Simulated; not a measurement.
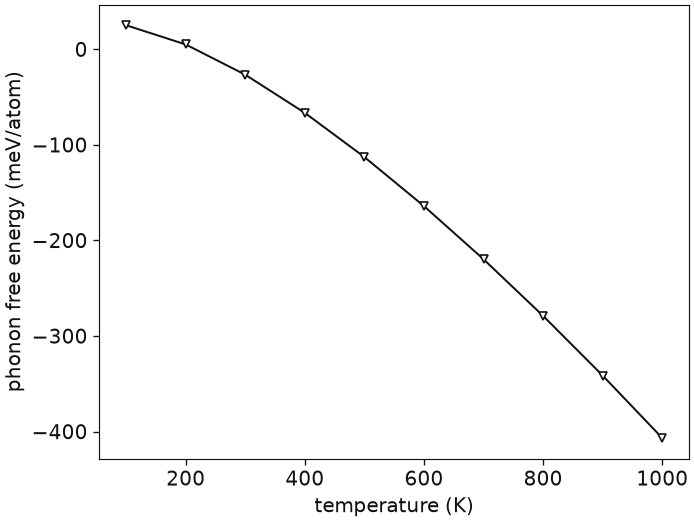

The figure shows the phonon free energy against temperature for Mg₂Sn, space group Fm-3m (No. 225).

Starting cell:
```cif
data_structure
_symmetry_space_group_name_H-M 'P 1'
_symmetry_Int_Tables_number 1
_cell_length_a 4.7699
_cell_length_b 4.7699
_cell_length_c 4.7699
_cell_angle_alpha 60.000
_cell_angle_beta 60.000
_cell_angle_gamma 60.000
_cell_volume 76.74
loop_
_atom_site_label
_atom_site_type_symbol
_atom_site_fract_x
_atom_site_fract_y
_atom_site_fract_z
_atom_site_occupancy
Mg1 Mg 0.25000 0.25000 0.25000 1
Mg2 Mg 0.75000 0.75000 0.75000 1
Sn1 Sn 0.00000 0.00000 0.00000 1
```

How it was computed, with an electronic-structure code: plane-wave density functional theory, PAW datasets, Gaussian smearing 0.15 eV: harmonic lattice thermodynamics at fixed volume from displacements in the supercell given; kB is Boltzmann's constant. Level: PBEsol, no spin polarisation.

- PAW set: soft_2
- wave cutoff: 420 eV
- symmetry use: detected
- k mesh of unit cell: 10×10×10
- supercell: (2, 2, 2)

From this curve and the settings, what does the calculation give for the phonon entropy and phonon heat capacity at the same points?

The phonon entropy rises from 1.469 kB/atom at temperature 100 K to 7.736 kB/atom at 1000 K. The phonon heat capacity rises from 1.928 kB/atom at temperature 100 K to 2.984 kB/atom at 1000 K.

```json
{"temperature (K)": "100", "phonon entropy (kB/atom)": "1.469", "phonon heat capacity (kB/atom)": "1.928"}
{"temperature (K)": "200", "phonon entropy (kB/atom)": "3.087", "phonon heat capacity (kB/atom)": "2.646"}
{"temperature (K)": "300", "phonon entropy (kB/atom)": "4.202", "phonon heat capacity (kB/atom)": "2.833"}
{"temperature (K)": "400", "phonon entropy (kB/atom)": "5.028", "phonon heat capacity (kB/atom)": "2.904"}
{"temperature (K)": "500", "phonon entropy (kB/atom)": "5.680", "phonon heat capacity (kB/atom)": "2.938"}
{"temperature (K)": "600", "phonon entropy (kB/atom)": "6.217", "phonon heat capacity (kB/atom)": "2.956"}
{"temperature (K)": "700", "phonon entropy (kB/atom)": "6.674", "phonon heat capacity (kB/atom)": "2.968"}
{"temperature (K)": "800", "phonon entropy (kB/atom)": "7.071", "phonon heat capacity (kB/atom)": "2.975"}
{"temperature (K)": "900", "phonon entropy (kB/atom)": "7.421", "phonon heat capacity (kB/atom)": "2.980"}
{"temperature (K)": "1000", "phonon entropy (kB/atom)": "7.736", "phonon heat capacity (kB/atom)": "2.984"}
```

Note: a metal or a gap under 0.1 eV, low and unstable modes depend on mesh and smearing.

Run time: the PBEsol phonon run behind this took 37 s on 4 threads of AMD EPYC 9R45 (Zen 5), with a peak memory of 3.5 GiB. The command was `dft run input.yaml --threads 4 --pin off --max-ram 7168MiB --backend cpu --events-out ev --progress --plain --runs-dir out`. The host was shared, so the time is rough. The program was a development build.
